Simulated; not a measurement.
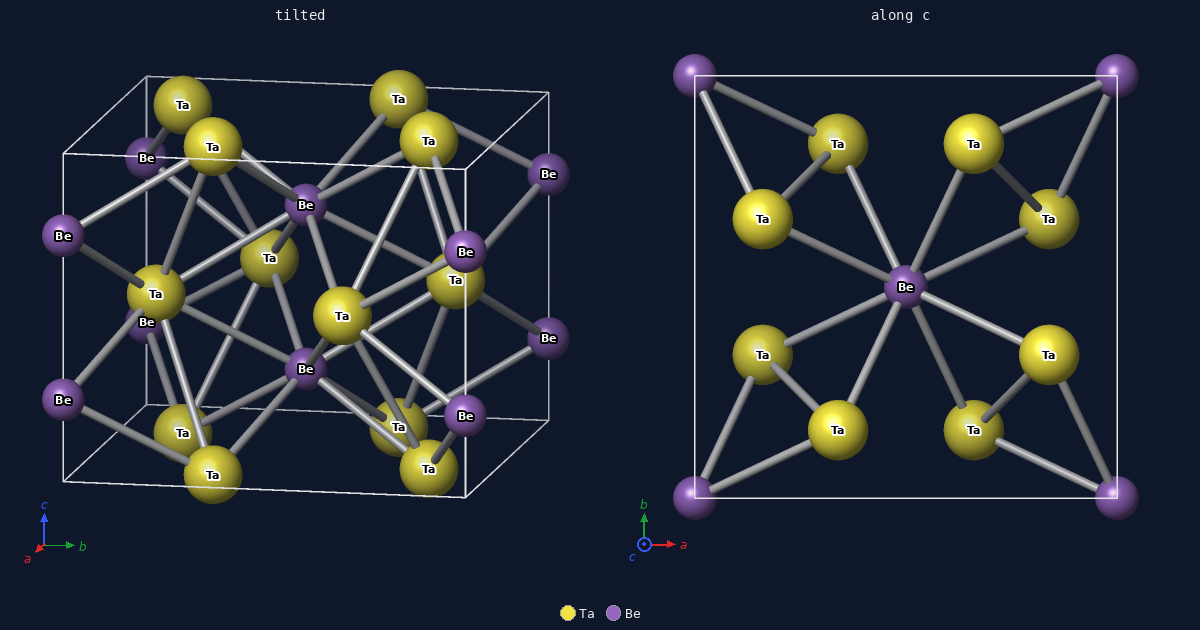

We look at a ball-and-stick model of the crystal slightly off an axis and along the c axis. Atoms at the boundary of the conventional unit cell (the box) are drawn once for each face, edge or corner they touch.

Ta$_{2}$Be, space group I4/mcm (No. 140), a = 6.032 Å, b = 6.032 Å, c = 4.912 Å, α = 90.00°, β = 90.00°, γ = 90.00°. The structure was taken from a structure listed in the Materials Project. Earlier steps of the study may have refined or changed the cell and positions. A calculation with the program used it as input.

This one geometry was computed with an electronic-structure code (DFT, plane waves, PAW) at four levels of theory: PBEsol, PBE, PBE with spin-orbit coupling and r2SCAN.

Which level gives the highest pressure at this volume, and what does that say about its equilibrium volume?

Highest: PBE (0.0 GPa) and PBE with spin-orbit coupling (-0.2 GPa), which points to the largest equilibrium volume. Lowest, with the smallest volume: PBEsol (-5.5 GPa). Levels within 0.5 GPa of each other can't be told apart.

How does the band gap change with the level of theory?

All levels give a metal.

Collect the results in a table.

| level | cutoff (eV) | k-mesh of the run's cell | gap (eV) | pressure (GPa) |
| --- | --- | --- | --- | --- |
| PBEsol | 420 | 10×10×10 | metal | -5.5 |
| PBE | 420 | 10×10×10 | metal | 0.0 |
| PBE with spin-orbit coupling | 420 | 10×10×10 | metal | -0.2 |
| r2SCAN | 500 | 10×10×10 | metal | -2.0 |

Gaps are taken on the k-mesh, the band path or extra points of each run.

Wall time of the runs with 6 atoms in the input: PBE single point, 75 s; PBEsol single point, 86 s; r2SCAN single point, 98 s; PBE single point with spin-orbit coupling, 1.7 min. They ran on one thread (processor not recorded). This isn't a like-for-like benchmark. The program was a development build.
